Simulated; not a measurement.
**Geometry relaxation of Si$_{14}$H$_{5}$**

System: Si$_{14}$H$_{5}$ (slab, 19 atoms in the cell).
Method: DFT LDA, scalar-relativistic, plane waves, PAW.

The structure derives from an entry of the Crystallography Open Database. The run did not end well. The input holds or restrains some coordinates. Forces given for the steps count only the free coordinates.

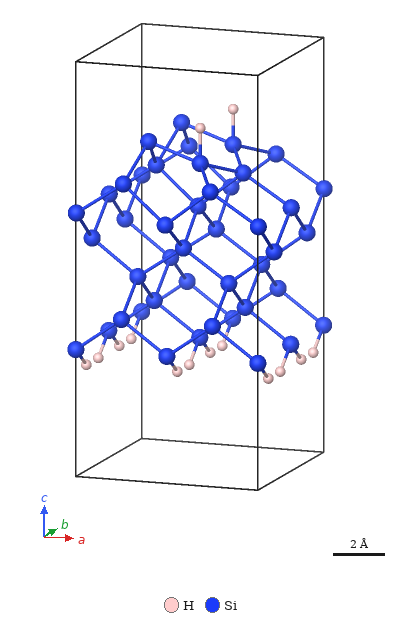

Fig. 1: The input geometry (ball-and-stick view of the 1 × 2 repeat of the cell, with the vacuum cut short, seen slightly off an axis). An atom can appear more than once, as a periodic image.

## Input
```yaml
crystal:
  lattice:
    - [7.639536909, 0.0, 0.0]
    - [0.0, 3.8197684545, 0.0]
    - [0.0, 0.0, 28.0632785302]
  atoms:
    - { symbol: H, position: [0.5, 0.6815029459, 0.30288692] }
    - { symbol: H, position: [0.5, 0.3184970541, 0.30288692] }
    - { symbol: H, position: [0.0, 0.3184970541, 0.30288692] }
    - { symbol: H, position: [0.0, 0.6815029459, 0.30288692] }
    - { symbol: Si, position: [0.5, 0.0, 0.3335435662] }
    - { symbol: Si, position: [0.0, 0.0, 0.3335435662] }
    - { symbol: Si, position: [0.75, 0.0, 0.3816666708] }
    - { symbol: Si, position: [0.25, 0.0, 0.3816666708] }
    - { symbol: Si, position: [0.75, 0.5, 0.4297897754] }
    - { symbol: Si, position: [0.25, 0.5, 0.4297897754] }
    - { symbol: Si, position: [-0.0007470439, 0.5, 0.4801943033] }
    - { symbol: Si, position: [0.5003492364, 0.5, 0.4756301593] }
    - { symbol: Si, position: [0.0026570444, 0.0, 0.5300083093] }
    - { symbol: Si, position: [0.4907056712, 0.0, 0.5221809574] }
    - { symbol: Si, position: [0.2609948953, 0.0, 0.576788162] }
    - { symbol: Si, position: [0.7387130578, 0.0, 0.5747300435] }
    - { symbol: Si, position: [0.3098475835, 0.5, 0.6251710817] }
    - { symbol: Si, position: [0.593065615, 0.5, 0.5992382803] }
    - { symbol: H, position: [0.593065615, 0.5, 0.6501147104], spin: 1.0 }
basis:
  ecutwfc: 420
kpoints:
  mp_grid: { grid: [4, 8, 1] }
hamiltonian:
  xc: lda
scf:
  occupations: { method: gaussian, width: 0.05 }
output:
  forces: true
  eigenvalues: true
  populations: true
  write_density: true
  write_potential: true
  elf: true
  volumetric_format: npy
magnetization:
  spin_polarized: true
relax:
  adjacent_minimum: "off"
  f_tol: 0.03
  max_steps: 70
  constraints: [{ sites: [0, 1, 2, 3, 4, 5, 6, 7, 8, 9] }]
efield:
  axis: 3
  dipole_correction: true
```

Run on 2 threads of Arm Neoverse N1, 98 GiB of memory available, shared host.

Launch command:
```bash
dft run input.yaml --threads 2 --pin off --max-ram 5120MiB --backend cpu --events-out ev --progress --plain --runs-dir out
```

## What the program printed
```
Engine: dft, aarch64-unknown-linux-gnu
Pseudopotentials: kind: paw
Pseudopotential: H, paw, valence charge 1, recommended cutoff 420 eV (normal), H.paw
Pseudopotential: Si, paw, valence charge 4, recommended cutoff 420 eV (normal), Si.paw
Functional definition: SPW92
  exchange = slater_x
  correlation = pw_c
Crystal: 19 atoms, lattice volume = 818.922 Å³
Basis set: ecut = 420 eV, 16025 PW (Γ)
Bands: 50, of which v1, the nominal top of the filled ones, is band 31 counted from 1 (30 counted from 0)
Symmetry: 2 space group operations
k-points: 15 of 32 (time reversal used)
Non-local potential: H, projectors of the file, l = 0: 2, l = 1: 1
Non-local potential: Si, projectors of the file, l = 0: 2, l = 1: 2, l = 2: 2
PAW form: soft (Blöchl's): semilocal exchange-correlation on the pseudo side does not see the compensation charge
PAW frozen core: Si, regenerated for the run's functional, and the local potential with it (the file was generated under x = pbe(κ = 0.804, μ = 0.2195149727645171), c = pbe(β = 0.06672455060314922))
PAW one-centre angular grid: H, 110 points (default); XC on 64 Gauss nodes
PAW one-centre angular grid: Si, 110 points (default); XC on 64 Gauss nodes
Initial density: superposition of atomic densities (neutral atoms: chi_scale 0, normalization atom)
Starting moments: Σ|m| = 1 μB on 1 of 19 sites
Initial wavefunctions: pseudopotential atomic-orbital guess
Functional: x = slater, c = lda
SCF iter   1: F=—  HF=-8597.655633 eV  |F-HF|=—  |Δ(HF+E_count)|=         —  Δρ=1.92e-2 (↑1.70e-2 ↓1.92e-2)  dr2=1.11e1  dr2_m=2.42e-1  M=0.229 μB ∫|m|=0.379 μB  β_m=0.30  ethr=3.10e-3  p=-0.000 e·Å  D=-3.31e-7 V/Å  ΔV_dip=0.00 eV  dr2_dipole=8.31e-2  V_vac-E_F(+/−)=6.91/6.91 eV  ⟨swp⟩=9.5  Hψ=9508  notcnv=0  defer=48
efield: sawtooth ramp at fractional position 0.9265 (placed from the atoms, in the widest stretch of the axis that holds none; the zero of the levels goes with the place), width 0.1000; the density the first Hamiltonian is built on has a dipole p = -0.000 e·Å; the dipole correction subtracts the counter field D = -3.31e-7 V/Å, which shifts the + side's vacuum level by +0.00 eV against the − side's; the planar-averaged density in the ramp window peaks in size at 8.1e-7 e/Å³
preconditioner: auto → LDOS  [metal: Δε(μ)=0.034 eV  Ē_g=8.597 eV  σ=0.050 eV  W_gap=0.36  n_scr=60 (ndim 8)  ℏωp=10.1 eV  f_vac=0.549  D(μ)=2.09/eV (n_scr^D=6)]
spin=Collinear: LDOS preconditioning applied to the charge; magnetization (m = ρ↑ − ρ↓) channel mixes plain (no charge-response kernel on spin).
SCF iter   2: F=—  HF=-8595.665661 eV  |F-HF|=—  |Δ(HF+E_count)|=    1.99e0  Δρ=1.31e-2 (↑1.08e-2 ↓1.31e-2)  dr2=4.31e0  dr2_m=1.42e-1  M=0.178 μB ∫|m|=0.297 μB  β_m=0.30  ethr=3.10e-3  p=-0.033 e·Å  D=-7.40e-3 V/Å  ΔV_dip=0.21 eV  dr2_dipole=3.09e-2  V_vac-E_F(+/−)=6.33/6.12 eV  ⟨swp⟩=3.5  Hψ=2888  notcnv=0  defer=357  κ⁻¹=1.0e0(r=1)
SCF iter   3: F=—  HF=-8594.508986 eV  |F-HF|=—  |Δ(HF+E_count)|=    1.16e0  Δρ=5.61e-3 (↑3.29e-3 ↓5.61e-3)  dr2=4.03e-1  dr2_m=8.31e-2  M=0.174 μB ∫|m|=0.245 μB  β_m=0.30  ethr=3.10e-3  p=-0.101 e·Å  D=-2.24e-2 V/Å  ΔV_dip=0.63 eV  dr2_dipole=9.52e-3  V_vac-E_F(+/−)=5.57/4.94 eV  ⟨swp⟩=2.8  Hψ=2309  notcnv=0  defer=357  κ⁻¹=5.0e-2(r=2)
SCF iter   4: F=—  HF=-8594.489948 eV  |F-HF|=—  |Δ(HF+E_count)|=   1.90e-2  Δρ=3.55e-3 (↑2.07e-3 ↓3.55e-3)  dr2=9.50e-2  dr2_m=5.02e-2  M=0.144 μB ∫|m|=0.204 μB  β_m=0.30  ethr=6.61e-4  p=-0.100 e·Å  D=-2.21e-2 V/Å  ΔV_dip=0.62 eV  dr2_dipole=3.40e-3  V_vac-E_F(+/−)=5.35/4.73 eV  ⟨swp⟩=2.6  Hψ=2307  notcnv=0  defer=351  κ⁻¹=3.0e-3(r=3)
SCF iter   5: F=—  HF=-8594.509431 eV  |F-HF|=—  |Δ(HF+E_count)|=   1.95e-2  Δρ=2.44e-3 (↑1.73e-3 ↓2.44e-3)  dr2=2.40e-2  dr2_m=2.99e-2  M=0.135 μB ∫|m|=0.178 μB  β_m=0.30  ethr=1.56e-4  p=-0.081 e·Å  D=-1.80e-2 V/Å  ΔV_dip=0.50 eV  dr2_dipole=4.42e-4  V_vac-E_F(+/−)=5.23/4.72 eV  ⟨swp⟩=2.2  Hψ=1798  notcnv=0  defer=354  κ⁻¹=1.7e-3(r=4)
SCF iter   6: F=—  HF=-8594.524470 eV  |F-HF|=—  |Δ(HF+E_count)|=   1.50e-2  Δρ=1.70e-3 (↑1.43e-3 ↓1.70e-3)  dr2=3.85e-3  dr2_m=1.80e-2  M=0.122 μB ∫|m|=0.156 μB  β_m=0.30  ethr=3.93e-5  p=-0.064 e·Å  D=-1.41e-2 V/Å  ΔV_dip=0.40 eV  dr2_dipole=8.21e-5  V_vac-E_F(+/−)=5.19/4.79 eV  ⟨swp⟩=2.3  Hψ=1916  notcnv=0  defer=354  κ⁻¹=1.9e-4(r=5)
SCF iter   7: F=—  HF=-8594.535195 eV  |F-HF|=—  |Δ(HF+E_count)|=   1.07e-2  Δρ=1.24e-3 (↑1.18e-3 ↓1.24e-3)  dr2=6.13e-4  dr2_m=1.09e-2  M=0.112 μB ∫|m|=0.138 μB  β_m=0.58  ethr=6.31e-6  p=-0.060 e·Å  D=-1.34e-2 V/Å  ΔV_dip=0.37 eV  dr2_dipole=8.09e-6  V_vac-E_F(+/−)=5.17/4.79 eV  ⟨swp⟩=2.0  Hψ=2185  notcnv=0  defer=354
Mixer restart at iter 7: flushing history
spin-set hold released at iteration 7 (site moments contracting): the magnetisation degrees of freedom join the quasi-Newton model from the next iteration; the mixer history was flushed
SCF iter   8: F=—  HF=-8594.545859 eV  |F-HF|=—  |Δ(HF+E_count)|=   1.07e-2  Δρ=7.40e-4 (↑6.62e-4 ↓7.40e-4)  dr2=4.39e-4  dr2_m=3.62e-3  M=0.090 μB ∫|m|=0.107 μB  β_m=0.51  ethr=1.01e-6  p=-0.061 e·Å  D=-1.35e-2 V/Å  ΔV_dip=0.38 eV  dr2_dipole=3.05e-6  V_vac-E_F(+/−)=5.17/4.79 eV  ⟨swp⟩=3.0  Hψ=2451  notcnv=0  defer=354
density mixer auto → msr1: a metal under ldos (density of states about μ 0.42 of a free-electron gas's, 60 screened modes)
SCF iter   9: F=—  HF=-8594.551416 eV  |F-HF|=—  |Δ(HF+E_count)|=   5.56e-3  Δρ=1.10e-4 (↑1.10e-4 ↓9.71e-5)  dr2=1.14e-4  dr2_m=6.45e-5  M=0.046 μB ∫|m|=0.053 μB  β_m=0.75  ethr=7.19e-7  p=-0.062 e·Å  D=-1.36e-2 V/Å  ΔV_dip=0.38 eV  dr2_dipole=1.43e-6  V_vac-E_F(+/−)=5.17/4.79 eV  ⟨swp⟩=3.0  Hψ=2851  notcnv=0  defer=354
SCF iter  10: F=—  HF=-8594.551760 eV  |F-HF|=—  |Δ(HF+E_count)|=   3.44e-4  Δρ=5.37e-5 (↑5.37e-5 ↓3.70e-5)  dr2=8.47e-5  dr2_m=1.09e-5  M=0.029 μB ∫|m|=0.033 μB  β_m=0.73  ethr=1.86e-7  p=-0.062 e·Å  D=-1.38e-2 V/Å  ΔV_dip=0.39 eV  dr2_dipole=6.65e-9  V_vac-E_F(+/−)=5.17/4.79 eV  ⟨swp⟩=2.0  Hψ=2112  notcnv=0  defer=354
SCF iter  11: F=—  HF=-8594.551791 eV  |F-HF|=—  |Δ(HF+E_count)|=   3.06e-5  Δρ=3.37e-5 (↑3.37e-5 ↓2.61e-5)  dr2=2.25e-5  dr2_m=5.64e-6  M=0.022 μB ∫|m|=0.025 μB  β_m=0.77  ethr=3.69e-8  p=-0.061 e·Å  D=-1.36e-2 V/Å  ΔV_dip=0.38 eV  dr2_dipole=1.01e-6  V_vac-E_F(+/−)=5.17/4.79 eV  ⟨swp⟩=26.1  Hψ=18195  notcnv=0
SCF iter  12: F=—  HF=-8594.551809 eV  |F-HF|=—  |Δ(HF+E_count)|=   1.82e-5  Δρ=2.35e-5 (↑2.35e-5 ↓2.11e-5)  dr2=2.51e-5  dr2_m=3.19e-6  M=0.017 μB ∫|m|=0.019 μB  β_m=0.69  ethr=3.69e-8  p=-0.063 e·Å  D=-1.39e-2 V/Å  ΔV_dip=0.39 eV  dr2_dipole=5.99e-6  V_vac-E_F(+/−)=5.17/4.78 eV  ⟨swp⟩=17.5  Hψ=13588  notcnv=0
SCF iter  13: F=—  HF=-8594.551814 eV  |F-HF|=—  |Δ(HF+E_count)|=   5.49e-6  Δρ=1.68e-5 (↑1.68e-5 ↓1.63e-5)  dr2=2.24e-6  dr2_m=1.99e-6  M=0.013 μB ∫|m|=0.015 μB  β_m=0.79  ethr=3.69e-8  p=-0.062 e·Å  D=-1.37e-2 V/Å  ΔV_dip=0.38 eV  dr2_dipole=3.38e-7  V_vac-E_F(+/−)=5.17/4.79 eV  ⟨swp⟩=14.0  Hψ=12696  notcnv=0
SCF iter  14: F=—  HF=-8594.551824 eV  |F-HF|=—  |Δ(HF+E_count)|=   9.52e-6  Δρ=1.07e-5 (↑1.07e-5 ↓9.84e-6)  dr2=9.52e-7  dr2_m=7.37e-7  M=0.008 μB ∫|m|=0.009 μB  β_m=0.77  ethr=3.67e-9  p=-0.062 e·Å  D=-1.37e-2 V/Å  ΔV_dip=0.39 eV  dr2_dipole=6.81e-10  V_vac-E_F(+/−)=5.17/4.79 eV  ⟨swp⟩=15.3  Hψ=12772  notcnv=0
SCF iter  15: F=—  HF=-8594.551827 eV  |F-HF|=—  |Δ(HF+E_count)|=   3.20e-6  Δρ=6.98e-6 (↑5.22e-6 ↓6.98e-6)  dr2=6.70e-7  dr2_m=2.28e-7  M=0.005 μB ∫|m|=0.005 μB  β_m=0.83  ethr=1.56e-9  p=-0.062 e·Å  D=-1.37e-2 V/Å  ΔV_dip=0.39 eV  dr2_dipole=1.12e-8  V_vac-E_F(+/−)=5.17/4.79 eV  ⟨swp⟩=14.6  Hψ=12288  notcnv=0
SCF iter  16: F=—  HF=-8594.551829 eV  |F-HF|=—  |Δ(HF+E_count)|=   1.46e-6  Δρ=4.24e-6 (↑3.28e-6 ↓4.24e-6)  dr2=4.49e-7  dr2_m=6.62e-8  M=0.002 μB ∫|m|=0.003 μB  β_m=0.74  ethr=1.10e-9  p=-0.062 e·Å  D=-1.37e-2 V/Å  ΔV_dip=0.39 eV  dr2_dipole=1.38e-9  V_vac-E_F(+/−)=5.17/4.79 eV  ⟨swp⟩=13.3  Hψ=11480  notcnv=0
iter 17 did not close the SCF: its close was put off for the exchange–correlation potential of the local minority spin (scf_convergence_deferred on its scf_iter line)
SCF iter  17: F=-8594.551829 eV  HF=-8594.551829 eV  |F-HF|=5.02e-8  |Δ(HF+E_count)|=   5.35e-7  Δρ=1.51e-6 (↑1.26e-6 ↓1.51e-6)  dr2=6.83e-8  dr2_m=8.07e-9  M=0.001 μB ∫|m|=0.001 μB  β_m=0.72  ethr=7.36e-10  p=-0.062 e·Å  D=-1.37e-2 V/Å  ΔV_dip=0.39 eV  dr2_dipole=1.06e-10  V_vac-E_F(+/−)=5.17/4.79 eV  ⟨swp⟩=13.1  Hψ=11021  notcnv=0
```

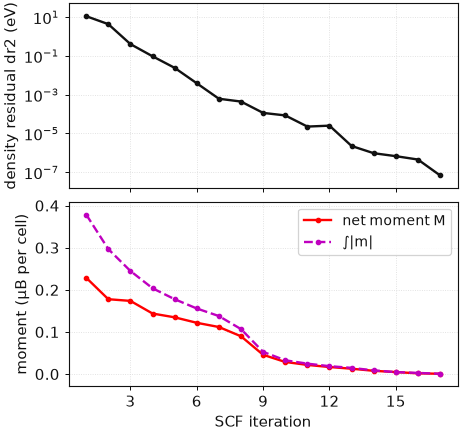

Fig. 2: Convergence of the self-consistent field: density residual dr2 and magnetic moment against the SCF iteration. The run ended after 17 iterations. The net moment goes from 0.2 to 0.0 μB per cell, and ∫|m| falls to zero.

## What the run reported

| quantity | value |
| --- | --- |
| outcome | stopped at the time limit |
| wall time | 6.3 min (CPU time 12 min) |
| peak memory | 1.4 GiB |

## What went wrong

The run was cut off by its time limit, so the output is incomplete.
